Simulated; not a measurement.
**YNi$_{2}$P$_{2}$: single-point calculation**

YNi$_{2}$P$_{2}$ (5 atoms in the cell), computed with DFT PBE, scalar-relativistic, plane waves, PAW, spin-polarised.

The structure derives from an entry of the Crystallography Open Database. It belongs to a series of runs on one base structure; here: structure reported for this formula (I4/mmm, No. 139). Figures and captions count atoms from 1; the log counts them from 0 in places.

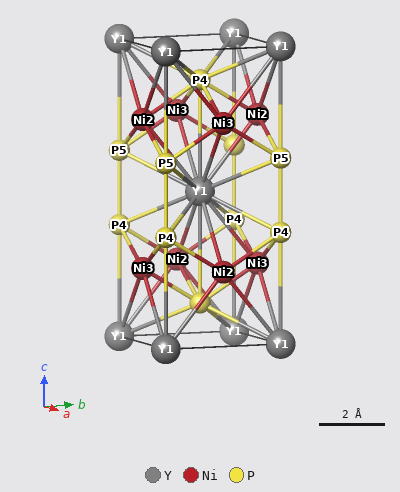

Figure 1. The structure (ball-and-stick view of the cell 2 times as large as that of the calculation, set on its symmetry axes, seen slightly off an axis; atoms are numbered from 1 in the order of the input). An atom can appear more than once, as a periodic image.

## Key numbers

- outcome: converged
- space group (tolerance 0.01 Å): I4/mmm (139)
- electrons treated: 57
- free energy: −17044.6271 eV
- Fermi energy: 15.475 eV
- gap on the k-point mesh: none (metallic)
- net moment of the cell: 0.00 μB
- integrated absolute moment: 0.00 μB
- pressure: 3.25 GPa
- largest force (length of the vector): 0.247 eV/Å
- hardware: 1 thread of Arm Neoverse V1, 24 GiB of memory available, shared host
- wall time: 16 s
- peak memory: 0.45 GiB

## Notes

Warnings of the run: some starting moments were not kept.

## Input
```yaml
crystal:
  lattice:
    - [-1.9295, 1.9295, 4.666]
    - [1.9295, -1.9295, 4.666]
    - [1.9295, 1.9295, -4.666]
  atoms:
    - { symbol: "Y", position: [0.0, 0.0, 0.0] }
    - { symbol: Ni, position: [0.75, 0.25, 0.5], spin: 2.0 }
    - { symbol: Ni, position: [0.25, 0.75, 0.5], spin: 2.0 }
    - { symbol: P, position: [0.375, 0.375, 0.0] }
    - { symbol: P, position: [0.625, 0.625, 0.0] }
basis:
  ecutwfc: 420
kpoints:
  mp_grid: { grid: [6, 6, 6] }
hamiltonian:
  xc: pbe
scf:
  occupations: { method: gaussian, width: 0.1 }
  lower_state_search: "off"
output:
  forces: true
  stress: true
  eigenvalues: true
  populations: true
magnetization:
  spin_polarized: true
```

Command:
```bash
dft run input.yaml --threads 1 --pin off --max-ram 2560MiB --backend cpu --events-out ev --progress --plain --runs-dir out
```

## Log
```
Engine: dft, aarch64-unknown-linux-gnu
Pseudopotentials: kind: paw
Pseudopotential: Y, paw, valence charge 11, recommended cutoff 420 eV (normal), Y.paw
Pseudopotential: Ni, paw, valence charge 18, recommended cutoff 420 eV (normal), Ni.paw
Pseudopotential: P, paw, valence charge 5, recommended cutoff 420 eV (normal), P.paw
Functional definition: PBE
  parameter kappa = 0.804
  parameter beta = 0.06672455060314922
  exchange = pbe_x(kappa = kappa, mu = beta*pi^2/3)
  correlation = pbe_c(beta = beta)
Crystal: 5 atoms, lattice volume = 69.486 Å³
Basis set: ecut = 420 eV, 1355 PW (Γ), exchange–correlation on 80×80×80 points (8 copies of the dense FFT grid, shifted against one another)
Bands: 37, of which v1, the nominal top of the filled ones, is band 29 counted from 1 (28 counted from 0)
Symmetry: 16 space group operations
Space group: I4/mmm (ITA 139), of the structure as read, at distance tolerance 4.1e-5 Å
Magnetic group: BNS 139.531 (UNI 1191), of the structure as read, at distance tolerance 4.1e-5 Å
k-points: 30 of 216
Non-local potential: Y, projectors of the file, l = 0: 3, l = 1: 2, l = 2: 2, l = 3: 1
Non-local potential: Ni, projectors of the file, l = 0: 3, l = 1: 2, l = 2: 3, l = 3: 1
Non-local potential: P, projectors of the file, l = 0: 2, l = 1: 2, l = 2: 2
PAW form: soft (Blöchl's): semilocal exchange-correlation on the pseudo side does not see the compensation charge
PAW one-centre angular grid: Y, 590 points (default); XC on 64 Gauss nodes
PAW one-centre angular grid: Ni, 590 points (default); XC on 64 Gauss nodes
PAW one-centre angular grid: P, 110 points (default); XC on 64 Gauss nodes
Initial density: superposition of atomic densities (chi_scale 0.1, normalization cell, long waves kept (reshape's long-wave potential 0.00 eV rms))
Starting moments: Σ|m| = 4 μB on 2 of 5 sites
Initial wavefunctions: pseudopotential atomic-orbital guess
Functional: x = pbe(κ = 0.804, μ = 0.2195149727645171), c = pbe(β = 0.06672455060314922)
SCF iter   1: F=—  HF=-17043.558499 eV  |F-HF|=—  |Δ(HF+E_count)|=         —  Δρ=1.31e-1 (↑1.31e-1 ↓7.01e-2)  dr2=2.33e0  dr2_m=6.26e0  M=0.983 μB ∫|m|=1.650 μB  β_m=0.30  ethr=3.10e-3  ⟨swp⟩=6.0  Hψ=8572  notcnv=0
preconditioner: auto → Kerker (q_TF=auto, 2.640 Å⁻¹)  [metal: Δε(μ)=0.014 eV  Ē_g=10.537 eV  σ=0.100 eV  W_gap=0.08  n_scr=22 (ndim 8)  ℏωp=27.8 eV  f_vac=0.000  D(μ)=4.48/eV (n_scr^D=36)]
spin=Collinear: Kerker preconditioning applied to the charge; magnetization (m = ρ↑ − ρ↓) channel mixes plain (no charge-response kernel on spin).
SCF iter   2: F=—  HF=-17043.381653 eV  |F-HF|=—  |Δ(HF+E_count)|=   1.77e-1  Δρ=1.36e-1 (↑9.60e-2 ↓1.36e-1)  dr2=1.12e0  dr2_m=8.51e0  M=0.626 μB ∫|m|=1.308 μB  β_m=0.30  ethr=3.10e-3  ⟨swp⟩=2.0  Hψ=3716  notcnv=0  defer=115
SCF iter   3: F=—  HF=-17043.838947 eV  |F-HF|=—  |Δ(HF+E_count)|=   4.57e-1  Δρ=9.39e-2 (↑8.26e-2 ↓9.39e-2)  dr2=2.75e-1  dr2_m=4.91e0  M=0.528 μB ∫|m|=1.129 μB  β_m=0.30  ethr=1.97e-3  ⟨swp⟩=2.0  Hψ=2784  notcnv=0  defer=115
Mixer restart at iter 3: flushing history
spin-set hold released at iteration 3 (the charge has settled, or the pull on large starting moments outlasts its swing): the magnetisation degrees of freedom join the quasi-Newton model from the next iteration; the mixer history was flushed
SCF iter   4: F=—  HF=-17044.147767 eV  |F-HF|=—  |Δ(HF+E_count)|=   3.09e-1  Δρ=7.13e-2 (↑6.62e-2 ↓7.13e-2)  dr2=1.45e-1  dr2_m=2.98e0  M=0.444 μB ∫|m|=0.937 μB  β_m=0.62  ethr=4.83e-4  ⟨swp⟩=2.3  Hψ=3026  notcnv=0  defer=119
SCF iter   5: F=—  HF=-17044.706594 eV  |F-HF|=—  |Δ(HF+E_count)|=   5.59e-1  Δρ=2.89e-2 (↑9.32e-3 ↓2.89e-2)  dr2=7.39e-1  dr2_m=6.21e-2  M=0.039 μB ∫|m|=0.174 μB  β_m=0.47  ethr=2.55e-4  ⟨swp⟩=2.2  Hψ=3882  notcnv=0  defer=119
SCF iter   6: F=—  HF=-17044.618575 eV  |F-HF|=—  |Δ(HF+E_count)|=   8.80e-2  Δρ=6.36e-3 (↑6.36e-3 ↓2.18e-3)  dr2=8.33e-3  dr2_m=1.01e-2  M=0.018 μB ∫|m|=0.122 μB  β_m=0.63  ethr=2.55e-4  ⟨swp⟩=2.0  Hψ=4658  notcnv=0  defer=118
SCF iter   7: F=—  HF=-17044.624588 eV  |F-HF|=—  |Δ(HF+E_count)|=   6.01e-3  Δρ=2.97e-3 (↑2.97e-3 ↓1.54e-3)  dr2=7.09e-3  dr2_m=8.23e-4  M=-0.000 μB ∫|m|=0.048 μB  β_m=0.81  ethr=1.46e-5  ⟨swp⟩=2.0  Hψ=3549  notcnv=0  defer=118
SCF iter   8: F=—  HF=-17044.628363 eV  |F-HF|=—  |Δ(HF+E_count)|=   3.78e-3  Δρ=2.59e-3 (↑2.59e-3 ↓2.29e-3)  dr2=1.20e-2  dr2_m=2.80e-5  M=0.000 μB ∫|m|=0.011 μB  β_m=0.88  ethr=1.24e-5  ⟨swp⟩=2.3  Hψ=2900  notcnv=0  defer=118
SCF iter   9: F=—  HF=-17044.627127 eV  |F-HF|=—  |Δ(HF+E_count)|=   1.24e-3  Δρ=2.29e-4 (↑2.04e-4 ↓2.29e-4)  dr2=9.72e-5  dr2_m=1.13e-6  M=-0.000 μB ∫|m|=0.003 μB  β_m=0.94  ethr=1.24e-5  ⟨swp⟩=2.0  Hψ=2657  notcnv=0  defer=118
SCF iter  10: F=—  HF=-17044.627129 eV  |F-HF|=—  |Δ(HF+E_count)|=   2.29e-6  Δρ=7.98e-5 (↑6.40e-5 ↓7.98e-5)  dr2=1.10e-5  dr2_m=1.29e-7  M=0.000 μB ∫|m|=0.001 μB  β_m=0.97  ethr=1.70e-7  ⟨swp⟩=1.8  Hψ=2467  notcnv=0  defer=118
SCF iter  11: F=—  HF=-17044.627128 eV  |F-HF|=—  |Δ(HF+E_count)|=   7.23e-7  Δρ=4.68e-6 (↑3.69e-6 ↓4.68e-6)  dr2=6.32e-8  dr2_m=2.46e-9  M=0.000 μB ∫|m|=0.000 μB  β_m=0.99  ethr=1.93e-8  ⟨swp⟩=1.8  Hψ=2484  notcnv=0  defer=118
SCF iter  12: F=-17044.627128 eV  HF=-17044.627128 eV  |F-HF|=4.87e-9  |Δ(HF+E_count)|=  5.09e-11  Δρ=1.46e-6 (↑1.46e-6 ↓1.42e-6)  dr2=8.49e-9  dr2_m=3.92e-11  M=0.000 μB ∫|m|=0.000 μB  ethr=1.11e-10  ⟨swp⟩=8.3  Hψ=9726  notcnv=0
WARN: the starting moments were not kept: the SCF closed with an absolute magnetisation of 1.1e-5 μB, where they sum to 4 μB in size (2 sites). That is at most 0.1 of that sum. Measured as dr2_m measures the in/out step, that magnetisation stands 2.4e-11 eV from none, at or under the dr2_threshold of 1.0e-7 eV: it is no larger than a step whose dr2_m would equal this threshold. The system may hold no moment; this SCF shows only that its start led to no more than that. To try another start: raise the starting moments (crystal.atoms[].spin, magnetization.per_species, magnetization.initial_magnetization, or on a non-collinear deck that types none of these the spinor_matrix: blocks that start its atoms; where the total moment is fixed, keep their sum and leave initial_magnetization as it is; typed ones take the place of any that the run laid by itself, positive ones on a crystal's lanthanoids without a Hubbard term where scf.initial_density.shell_occupations: [] is typed) or, if the notice of its spin-set hold's release reads "site moments contracting" or "site moments show no strong build", lengthen the hold (scf.mixing.spin_hold: { on: { confirm: 4 } }). Each may lead to a state that holds a moment. A second SCF, from the converged charge density, with the starting moments and any scf.initial_density.shell_occupations laid on it anew, would have followed, and was not run: the deck does not ask for one (magnetization.retry_lost_moments is false, the default). To let it run, set magnetization.retry_lost_moments: true and run the deck again, where that key's refused combinations let it; where memory then withholds it, that run's warning says so.
SCF 1 converged in 12 iterations: F = -17044.627128 eV  dr2 = 8.49e-9
  greatest PAW one-centre occupation: 1.001 electrons in one spin orbital (limit 2), on the Ni atom at site 2 (counted from 0), in its partial waves of l = 1
```

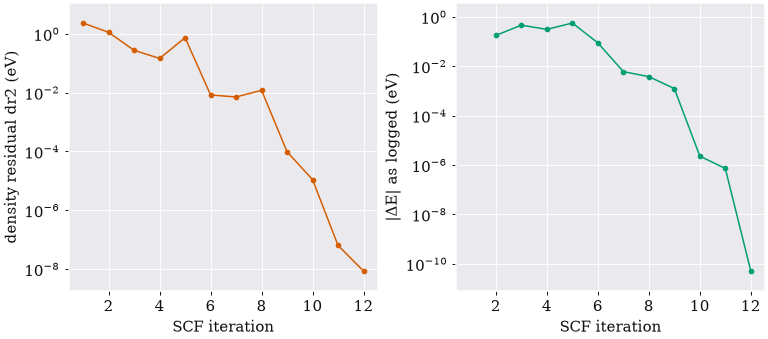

Figure 2. Convergence of the self-consistent field: density residual dr2 and size of the energy change against the SCF iteration. The residual comes down, with one marked jump up, by a factor of about 5, at step 5.

```
SCF converged after 12 iterations
Magnetization: 0.0000 μB (28.5000 up, 28.5000 down)
Absolute magnetization: 0.0000 μB (∫|ρ↑−ρ↓|, with the PAW one-centre terms)
Spin contamination: 0.0000 ħ² per cell (⟨S²⟩ above its minimum at these occupations)
Per-site moments (μB) at R_I (Å): [(1.1144618659646281e-6, 1.2241359028125463), (-1.5799459304657166e-6, 0.9300656170148024), (-1.5799459304367406e-6, 0.9300656170148024), (-4.6872497196255094e-7, 0.9300656170148024), (-4.687249719611498e-7, 0.9300656170148024)]
Free energy (F): -17044.627128 eV
Harris-Foulkes:  -17044.627128 eV  (|F-HF|=4.87e-9)
Internal energy: -17044.618595 eV  (E = F + TS)
E sigma→0 (E₀):  -17044.622861 eV
Entropy (-TS):   -0.008533 eV (-1.707 meV/atom)
Fermi energy:    15.475462 eV
--- Per-component energies (eV) ---
  E_band       = -659.956821
  E_kinetic    = 1027.725243
  E_local      = -9896.148320  (includes V_loc(G=0)·N_el)
  E_nonlocal   = 1391.269443
  E_hartree    = 4247.783740
  E_xc         = -473.410457
  E_vxc        = -549.555561  (∫ρ·V_xc dr)
  E_paw        = -7228.793762  (= ΣΔE_a)
  E_vpaw       = -1128.809330  (= ΣTr[D̂ρ^β])
  E_aug_tail   = 0.001048  (compensation charges beyond the density's cutoff)
  E_ewald      = -6113.045530
  E_smearing   = -0.008533  (= −TS)
  E_closure    = -0.000000  (closes the sum)
  Σ components = -17044.627128   (vs F -17044.627128, Δ=0.00e0)
--- Forces (eV/Å), atoms counted from 1 ---
  atom   1  Y     -0.00000000     0.00000000     0.00000000
  atom   2  Ni     0.00000000    -0.00000000     0.00000000
  atom   3  Ni     0.00000000    -0.00000000     0.00000000
  atom   4  P      0.00000000     0.00000000     0.24652152
  atom   5  P      0.00000000     0.00000000    -0.24652152
  max |Σ_I F_I| component: 8.33e-17 eV/Å
--- Stress (GPa, compression-positive) ---
        3.465222      -0.000000      -0.000000
       -0.000000       3.465222       0.000000
       -0.000000       0.000000       2.814873
  P = ⅓ Tr σ = 3.2484 GPa (32.484 kbar)
--- Band table (eV; the first three rows and the last of 60) ---
  k-point 0 ↑: bands = ["-88.0531", "-88.0468", "-48.5251", "-48.5171", "-48.4663", "-48.4663", "-48.4262", "-48.4262", "-26.9806", "-7.0784", "-7.0131", "-7.0131", "1.3455", "5.3370", "7.7402", "10.7257", "10.7257", "11.5947", "11.5947", "11.8480", "11.9475", "13.2222", "13.3035", "13.6883", "13.6883", "13.7716", "14.2772", "14.5330", "15.7225", "15.7225", "18.0149", "18.6843", "18.7925", "19.1435", "19.1818", "20.7068", "20.7068"]
  k-point 1 ↑: bands = ["-88.0523", "-88.0476", "-48.5240", "-48.5180", "-48.4674", "-48.4553", "-48.4373", "-48.4252", "-26.9753", "-7.0768", "-7.0663", "-7.0553", "1.7792", "5.2335", "8.0564", "9.9400", "10.6058", "10.6940", "11.7742", "12.1237", "12.1458", "13.1271", "13.2093", "13.5095", "13.5235", "13.5293", "14.0372", "14.7152", "14.7933", "17.1093", "18.3341", "18.4895", "19.1085", "19.9401", "20.3834", "20.8517", "20.9719"]
  k-point 2 ↑: bands = ["-88.0507", "-88.0492", "-48.5220", "-48.5200", "-48.4696", "-48.4596", "-48.4334", "-48.4234", "-26.9648", "-7.1639", "-7.1388", "-7.0444", "2.4865", "5.1533", "8.1740", "9.2559", "9.9362", "10.7097", "11.7875", "12.2239", "12.4155", "12.6901", "12.9290", "13.3078", "13.3130", "13.4731", "13.7810", "14.6867", "14.7790", "17.4943", "18.0951", "19.1669", "19.2645", "19.3408", "19.3824", "20.7159", "23.1806"]
  k-point 29 ↓: bands = ["-88.0531", "-88.0468", "-48.5251", "-48.5170", "-48.4663", "-48.4663", "-48.4262", "-48.4262", "-26.9798", "-7.1183", "-7.0133", "-7.0133", "2.3994", "3.2406", "9.3351", "10.9104", "10.9104", "11.1158", "11.1158", "11.9175", "12.0089", "12.2451", "13.8398", "13.9945", "13.9945", "14.2389", "14.5330", "15.5847", "16.9162", "17.4035", "17.4035", "17.7743", "17.8578", "18.7389", "19.4694", "19.4694", "19.7836"]
--- Löwdin populations: 5 sites ---
  site symbol       q [e]    m [muB]
     0      Y     10.9157     0.0000
     1     Ni     17.5210    -0.0000
     2     Ni     17.5210    -0.0000
     3      P      5.1816    -0.0000
     4      P      5.1816    -0.0000
  spilling = 0.011913 (of n_electrons = 57.000000)
```

## File populations.tsv
```
# site	symbol	l	j	q_up	q_dn
# orbitals = lowdin
# n_electrons = 57.000000
# spilling = 0.011913
0	Y	0_4S	-	0.987246	0.987246
0	Y	0_5S	-	0.255872	0.255871
0	Y	1_4P	-	2.993742	2.993742
0	Y	2_4D	-	1.221016	1.221013
1	Ni	0_3S	-	0.995081	0.995081
1	Ni	0_4S	-	0.279229	0.279229
1	Ni	1_3P	-	2.997857	2.997857
1	Ni	2_3D	-	4.488321	4.488322
2	Ni	0_3S	-	0.995081	0.995081
2	Ni	0_4S	-	0.279229	0.279229
2	Ni	1_3P	-	2.997857	2.997857
2	Ni	2_3D	-	4.488321	4.488322
3	P	0_3S	-	0.719560	0.719560
3	P	1_3P	-	1.871249	1.871249
4	P	0_3S	-	0.719560	0.719560
4	P	1_3P	-	1.871249	1.871249
```

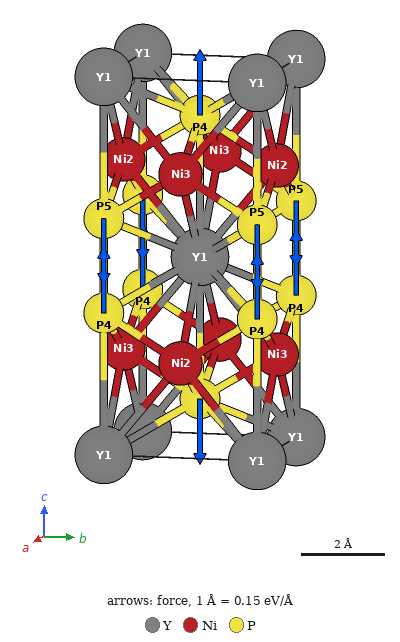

Figure 3. Forces on the atoms as blue arrows (ball-and-stick view of the cell 2 times as large as that of the calculation, set on its symmetry axes, seen slightly off an axis; atoms are numbered from 1 in the order of the input). The largest act on P4, P5 (0.25 eV/Å). The geometry is not a stationary point of this energy.

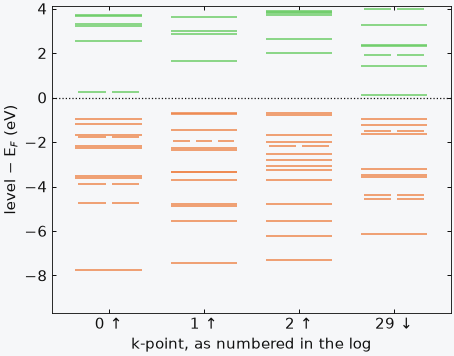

Figure 4. Kohn–Sham levels near the Fermi level (dotted) at the few k-points that the log prints; levels within 0.02 eV of each other stand side by side. The system is metallic on the full mesh.
